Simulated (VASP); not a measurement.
Single-point calculation of WSeS

- system: WSeS (P-6m2, 6 atoms in the cell)
- method: DFT, PBE, plane waves, PAW (VASP 6.6.1)

The structure derives from a Materials Project entry. The geometry comes from this level: r2scan-rvv10 (a point of a series of strains). It belongs to a series of runs on one base structure; here: hydrostatic strain +1.9%.

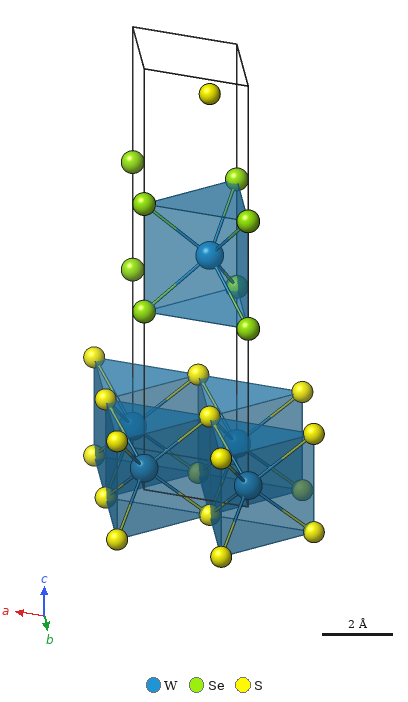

*The input geometry (polyhedral view of the cell of the calculation, seen at an oblique angle; polyhedra are completed across the faces of the cell).*

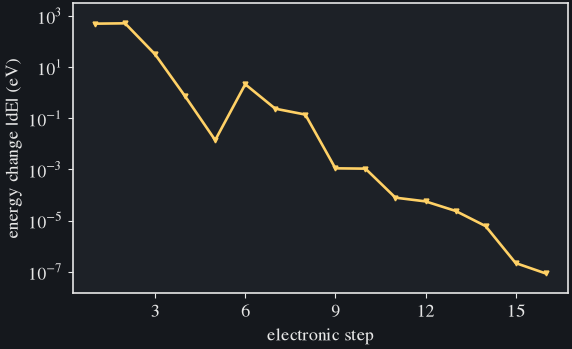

*Convergence of the self-consistent field: energy change |dE| against the electronic step.*

It takes 16 electronic steps. The density is held fixed in the first few steps, and dE rises again when its update begins.

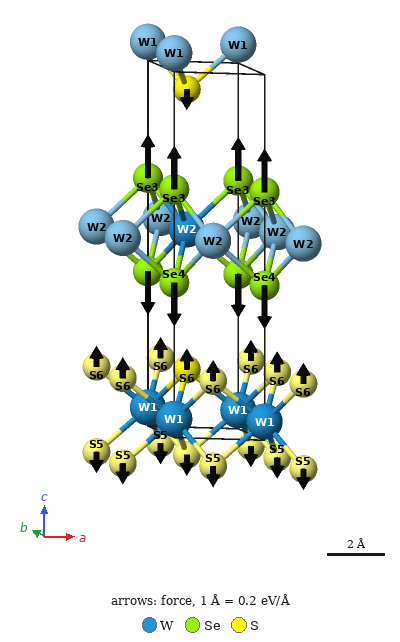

*Forces on the atoms as black arrows (ball-and-stick view of the cell of the calculation, seen slightly off an axis; neighbours outside the cell are drawn fainter; atoms are numbered from 1 in the order of the input).*

The largest act on Se3, Se4 (0.31 eV/Å); S5, S6 (0.15 eV/Å). The geometry is not a stationary point of this energy.

The input that produced these results follows, with the program's output.

## INCAR
```
ENCUT = 520.000000
SIGMA = 0.020000
EDIFF = 1.00e-07
GGA = PE
PREC = Accurate
IBRION = -1
ISIF = 2
ISMEAR = -1
NBANDS = 35
NELM = 120
NSW = 0
LASPH = .TRUE.
LCHARG = .TRUE.
LELF = .TRUE.
LWAVE = .FALSE.
LREAL = .FALSE.
```

## KPOINTS
```
KPOINTS created by Atomic Simulation Environment
0
Gamma
12 12 2
0 0 0
```

## KPOINTS_OPT
```
special points
6
Reciprocal
0.0000000000 0.0000000000 0.0000000000 1
0.5000000000 0.0000000000 0.0000000000 1
0.3333333333 0.3333333333 0.0000000000 1
0.0000000000 0.0000000000 0.5000000000 1
0.5000000000 0.0000000000 0.5000000000 1
0.3333333333 0.3333333333 0.5000000000 1
```

## POSCAR
```
W  Se S
 1.0000000000000000
     3.2940739019065073    0.0000000000288675    0.0000000000000000
    -1.6470369509782536    2.8527516809799307    0.0000000000000000
     0.0000000000000000    0.0000000000000000   13.0709850945999992
 W   Se  S
   2   2   2
Cartesian
  0.0000000000000001 -0.0000000000000001  0.6658890759587518
 -0.0000000000166664  1.9018344539962428  7.2011186395920355
  0.0000000000000001 -0.0000000000000001  8.8708913619667324
  0.0000000000000001 -0.0000000000000001  5.5313453086657365
 -0.0000000000166664  1.9018344539962428 -0.8593696239662292
 -0.0000000000166666  1.9018344539962428  2.1911480791303597
```

Launched with:
```bash
mpirun -np 1 vasp_std
```

## OSZICAR
```
N       E                     dE             d eps       ncg     rms          rms(c)
DAV:   1     0.494953043882E+03    0.49495E+03   -0.27115E+04  2892   0.146E+03
DAV:   2    -0.156151269376E+02   -0.51057E+03   -0.49244E+03  3141   0.395E+02
DAV:   3    -0.469200495663E+02   -0.31305E+02   -0.30842E+02  3293   0.925E+01
DAV:   4    -0.476388408344E+02   -0.71879E+00   -0.71589E+00  3247   0.147E+01
DAV:   5    -0.476527879039E+02   -0.13947E-01   -0.13927E-01  3220   0.218E+00    0.319E+01
DAV:   6    -0.455294913650E+02    0.21233E+01   -0.81703E+00  2945   0.184E+01    0.128E+01
DAV:   7    -0.452935220021E+02    0.23597E+00   -0.25358E+00  2831   0.818E+00    0.609E+00
DAV:   8    -0.451543233057E+02    0.13920E+00   -0.36647E-01  3002   0.409E+00    0.147E+00
DAV:   9    -0.451554297404E+02   -0.11064E-02   -0.43766E-02  3248   0.108E+00    0.792E-01
DAV:  10    -0.451543537113E+02    0.10760E-02   -0.76440E-03  3127   0.525E-01    0.216E-01
DAV:  11    -0.451544327244E+02   -0.79013E-04   -0.14901E-03  3167   0.227E-01    0.680E-02
DAV:  12    -0.451543760934E+02    0.56631E-04   -0.24198E-04  3017   0.952E-02    0.341E-02
DAV:  13    -0.451544001318E+02   -0.24038E-04   -0.52973E-05  3090   0.372E-02    0.249E-02
DAV:  14    -0.451544062593E+02   -0.61275E-05   -0.15778E-05  3247   0.222E-02    0.927E-03
DAV:  15    -0.451544064803E+02   -0.22101E-06   -0.28041E-06  2933   0.738E-03    0.336E-03
DAV:  16    -0.451544065671E+02   -0.86790E-07   -0.83432E-07  2863   0.596E-03
   1 F= -.45154407E+02 E0= -.45154407E+02  d E =-.286186E-07
       N       E                     dE             ncg
DAV:   1     0.127454835668E+04   -0.87136E+04      452
DAV:   2    -0.184886795462E+04   -0.31234E+04      491
DAV:   3    -0.204171207702E+04   -0.19284E+03      514
DAV:   4    -0.204678917576E+04   -0.50771E+01      549
DAV:   5    -0.204687948268E+04   -0.90307E-01      506
DAV:   6    -0.204688247348E+04   -0.29908E-02      525
DAV:   7    -0.204688259958E+04   -0.12610E-03      525
DAV:   8    -0.204688260549E+04   -0.59180E-05      522
DAV:   9    -0.204688260585E+04   -0.35902E-06      445
DAV:  10    -0.204688260587E+04   -0.15623E-07      365
```

## Parts of OUTCAR
```
k-points           NKPTS =     38   k-points in BZ     NKDIM =     38   number of bands    NBANDS=     35

   NELECT =      52.0000    total number of electrons

   dimension x,y,z NGX =    24 NGY =   24 NGZ =   98
   dimension x,y,z NGXF=    48 NGYF=   48 NGZF=  196

  energy-cutoff  :      520.00
  volume of cell :      122.83
      direct lattice vectors                 reciprocal lattice vectors
     3.294073902  0.000000000  0.000000000     0.303575460  0.175269374  0.000000000
    -1.647036951  2.852751681  0.000000000    -0.000000000  0.350538747  0.000000000
     0.000000000  0.000000000 13.070985095     0.000000000  0.000000000  0.076505328

 k-points in reciprocal lattice and weights: KPOINTS created by Atomic Simulation Env
   0.00000000  0.00000000  0.00000000       0.003
   0.08333333 -0.00000000  0.00000000       0.021
   0.16666667 -0.00000000  0.00000000       0.021
   0.25000000 -0.00000000  0.00000000       0.021
   0.33333333 -0.00000000  0.00000000       0.021
   0.41666667 -0.00000000  0.00000000       0.021
   0.50000000 -0.00000000  0.00000000       0.010
   0.08333333  0.08333333  0.00000000       0.021
   0.16666667  0.08333333  0.00000000       0.042
   0.25000000  0.08333333  0.00000000       0.042
   0.33333333  0.08333333  0.00000000       0.042
   0.41666667  0.08333333  0.00000000       0.042
   0.16666667  0.16666667  0.00000000       0.021
   0.25000000  0.16666667  0.00000000       0.042
   0.33333333  0.16666667  0.00000000       0.042
   0.41666667  0.16666667  0.00000000       0.021
   0.25000000  0.25000000  0.00000000       0.021
   0.33333333  0.25000000  0.00000000       0.042
   0.33333333  0.33333333  0.00000000       0.007
   0.00000000  0.00000000  0.50000000       0.003
   0.08333333 -0.00000000  0.50000000       0.021
   0.16666667 -0.00000000  0.50000000       0.021
   0.25000000 -0.00000000  0.50000000       0.021
   0.33333333 -0.00000000  0.50000000       0.021
   0.41666667 -0.00000000  0.50000000       0.021
   0.50000000 -0.00000000  0.50000000       0.010
   0.08333333  0.08333333  0.50000000       0.021
   0.16666667  0.08333333  0.50000000       0.042
   0.25000000  0.08333333  0.50000000       0.042
   0.33333333  0.08333333  0.50000000       0.042
   0.41666667  0.08333333  0.50000000       0.042
   0.16666667  0.16666667  0.50000000       0.021
   0.25000000  0.16666667  0.50000000       0.042
   0.33333333  0.16666667  0.50000000       0.042
   0.41666667  0.16666667  0.50000000       0.021
   0.25000000  0.25000000  0.50000000       0.021
   0.33333333  0.25000000  0.50000000       0.042
   0.33333333  0.33333333  0.50000000       0.007

 E-fermi :   6.2489

 k-point     1 :       0.0000    0.0000    0.0000
  band No.  band energies     occupation
      1     -68.9737      2.00000
      2     -68.1697      2.00000
      3     -33.1347      2.00000
      4     -33.0931      2.00000
      5     -33.0931      2.00000
      6     -32.4132      2.00000
      7     -32.2921      2.00000
      8     -32.2921      2.00000
      9      -9.3282      2.00000
     10      -8.9562      2.00000
     11      -7.7894      2.00000
     12      -7.5273      2.00000
     13      -1.0611      2.00000
     14      -0.1697      2.00000
     15       2.0792      2.00000
     16       2.0792      2.00000
     17       2.7344      2.00000
     18       3.2835      2.00000
     19       3.2835      2.00000
     20       3.4844      2.00000
     21       3.4844      2.00000
     22       4.6064      2.00000
     23       4.6257      2.00000
     24       4.6257      2.00000
     25       5.1587      2.00000
     26       6.0133      1.99998
     27       7.8129      0.00000
     28       7.8129      0.00000
     29       8.0899      0.00000
     30       8.0899      0.00000
     31       8.8354      0.00000
     32       8.8354      0.00000
     33       9.0260      0.00000
     34       9.0260      0.00000
     35       9.9031      0.00000

 k-point     2 :       0.0833   -0.0000    0.0000
  band No.  band energies     occupation
      1     -68.9730      2.00000
      2     -68.1691      2.00000
      3     -33.1319      2.00000
      4     -33.1089      2.00000
      5     -33.0968      2.00000
      6     -32.4102      2.00000
      7     -32.3077      2.00000
      8     -32.2958      2.00000
      9      -9.2283      2.00000
     10      -8.8519      2.00000
     11      -7.7417      2.00000
     12      -7.4906      2.00000
     13      -0.9389      2.00000
     14      -0.0403      2.00000
     15       1.8165      2.00000
     16       2.1771      2.00000
     17       2.4800      2.00000
     18       3.1283      2.00000
     19       3.1693      2.00000
     20       3.2471      2.00000
     21       3.5861      2.00000
     22       4.2196      2.00000
     23       4.4480      2.00000
     24       4.9100      2.00000
     25       5.1467      2.00000
     26       5.8280      2.00000
     27       7.7495      0.00000
     28       7.9499      0.00000
     29       7.9921      0.00000
     30       8.0132      0.00000
     31       8.6247      0.00000
     32       8.6540      0.00000
     33       8.8896      0.00000
     34       9.0195      0.00000
     35      10.4024      0.00000

 k-point     3 :       0.1667   -0.0000    0.0000
  band No.  band energies     occupation
      1     -68.9712      2.00000
      2     -68.1672      2.00000
      3     -33.1517      2.00000
      4     -33.1243      2.00000
      5     -33.1069      2.00000
      6     -32.4021      2.00000
      7     -32.3502      2.00000
      8     -32.3058      2.00000
      9      -8.9447      2.00000
     10      -8.5531      2.00000
     11      -7.6098      2.00000
     12      -7.3827      2.00000
     13      -0.6055      2.00000
     14       0.3121      2.00000
     15       1.2090      2.00000
     16       1.9851      2.00000
     17       2.4121      2.00000
     18       2.4495      2.00000
     19       2.7613      2.00000
     20       2.8564      2.00000
     21       3.8672      2.00000
     22       3.9293      2.00000
     23       4.0326      2.00000
     24       4.7968      2.00000
     25       4.9904      2.00000
     26       5.3625      2.00000
     27       7.5902      0.00000
     28       7.7697      0.00000
     29       7.7987      0.00000
     30       8.2866      0.00000
     31       8.4887      0.00000
     32       8.5277      0.00000
     33       8.5814      0.00000
     34       9.4326      0.00000
     35      11.4806      0.00000

 k-point     4 :       0.2500   -0.0000    0.0000
  band No.  band energies     occupation
      1     -68.9687      2.00000
      2     -68.1647      2.00000
      3     -33.2097      2.00000
      4     -33.1207      2.00000
      5     -33.1139      2.00000
      6     -32.4076      2.00000
      7     -32.3909      2.00000
      8     -32.3194      2.00000
      9      -8.5268      2.00000
     10      -8.1043      2.00000
     11      -7.4289      2.00000
     12      -7.2098      2.00000
     13      -0.2428      2.00000
     14       0.5289      2.00000
     15       0.8149      2.00000
     16       1.4253      2.00000
     17       1.5782      2.00000
     18       2.1899      2.00000
     19       2.3484      2.00000
     20       2.8306      2.00000
     21       3.5702      2.00000
     22       3.6421      2.00000
     23       4.2530      2.00000
     24       4.4023      2.00000
     25       4.5086      2.00000
     26       4.9073      2.00000
     27       7.4198      0.00000
     28       7.5649      0.00000
     29       8.1060      0.00000
     30       8.2157      0.00000
     31       8.2945      0.00000
     32       8.9007      0.00000
     33       9.0086      0.00000
     34       9.8472      0.00000
     35      12.2241      0.00000

 k-point     5 :       0.3333   -0.0000    0.0000
  band No.  band energies     occupation
      1     -68.9662      2.00000
      2     -68.1622      2.00000
      3     -33.2671      2.00000
      4     -33.1344      2.00000
      5     -33.1035      2.00000
      6     -32.4644      2.00000
      7     -32.3798      2.00000
      8     -32.3329      2.00000
      9      -8.0619      2.00000
     10      -7.5895      2.00000
     11      -7.2517      2.00000
     12      -6.9958      2.00000
     13      -0.4616      2.00000
     14       0.3409      2.00000
     15       0.6705      2.00000
     16       0.8939      2.00000
     17       1.4682      2.00000
     18       1.5007      2.00000
     19       2.0005      2.00000
     20       3.1826      2.00000
     21       3.2139      2.00000
     22       3.4282      2.00000
     23       4.0344      2.00000
     24       4.1400      2.00000
     25       4.6209      2.00000
     26       4.6270      2.00000
     27       7.4839      0.00000
     28       7.6181      0.00000
     29       8.1749      0.00000
     30       8.2718      0.00000
     31       8.5341      0.00000
     32       9.4076      0.00000
     33       9.4260      0.00000
     34      10.1427      0.00000
     35      11.4533      0.00000

 [... the levels of 32 k-points are left out ...]

 k-point    38 :       0.3333    0.3333    0.5000
  band No.  band energies     occupation
      1     -68.9624      2.00000
      2     -68.1584      2.00000
      3     -33.2675      2.00000
      4     -33.2412      2.00000
      5     -33.0879      2.00000
      6     -32.4637      2.00000
      7     -32.4397      2.00000
      8     -32.3630      2.00000
      9      -7.2721      2.00000
     10      -6.9526      2.00000
     11      -6.6743      2.00000
     12      -6.5615      2.00000
     13      -0.2994      2.00000
     14       0.0040      2.00000
     15       0.4236      2.00000
     16       0.5476      2.00000
     17       0.8782      2.00000
     18       1.2225      2.00000
     19       1.4566      2.00000
     20       1.8575      2.00000
     21       2.3541      2.00000
     22       2.5871      2.00000
     23       3.0615      2.00000
     24       3.4830      2.00000
     25       5.0975      2.00000
     26       5.8418      2.00000
     27       6.5128      0.00000
     28       7.4668      0.00000
     29       8.6400      0.00000
     30       8.6978      0.00000
     31       8.9666      0.00000
     32       9.3782      0.00000
     33      10.0907      0.00000
     34      10.6754      0.00000
     35      11.9381      0.00000

  Total       -1.5140377     -1.5140377      2.4352247     -0.0000000      0.0000000     -0.0000000
  in kB      -19.7488420    -19.7488420     31.7646436     -0.0000000      0.0000000     -0.0000000
  external PRESSURE =      -2.5776802 kB  Pullay stress =       0.0000000 kB

 POSITION                                       TOTAL-FORCE (eV/Angst)
 -----------------------------------------------------------------------------------
      0.00000      0.00000      0.66589        -0.000000     -0.000000     -0.000045
     -0.00000      1.90183      7.20112         0.000000      0.000000     -0.000001
      0.00000      0.00000      8.87089         0.000000      0.000000      0.313381
      0.00000      0.00000      5.53135         0.000000     -0.000000     -0.313280
     -0.00000      1.90183     12.21162        -0.000000      0.000000     -0.151294
     -0.00000      1.90183      2.19115        -0.000000      0.000000      0.151239
 -----------------------------------------------------------------------------------
    total drift:                               -0.000000      0.000000     -0.000081

  FREE ENERGIE OF THE ION-ELECTRON SYSTEM (eV)
  ---------------------------------------------------
  free  energy   TOTEN  =       -45.1544065671 eV

  energy  without entropy=      -45.1544065385  energy(sigma->0) =      -45.15440655
```

## Results in brief

```json
{"quantity": "outcome", "value": "converged"}
{"quantity": "space group (tolerance 0.01 Å)", "value": "P-6m2 (187)"}
{"quantity": "electrons treated", "value": "52"}
{"quantity": "free energy", "value": "−45.1544 eV"}
{"quantity": "Fermi energy", "value": "6.249 eV"}
{"quantity": "band gap", "value": "0.50 eV"}
{"quantity": "pressure", "value": "−0.26 GPa"}
{"quantity": "largest force (length of the vector)", "value": "0.313 eV/Å"}
{"quantity": "hardware", "value": "1 CPU thread, shared host"}
{"quantity": "wall time", "value": "2.6 min"}
{"quantity": "peak memory", "value": "0.37 GiB"}
```

Spin–orbit coupling is left out, which matters for W.

Hardware used: one MPI rank of Intel Xeon Platinum 8488C. The machine was shared with other jobs.
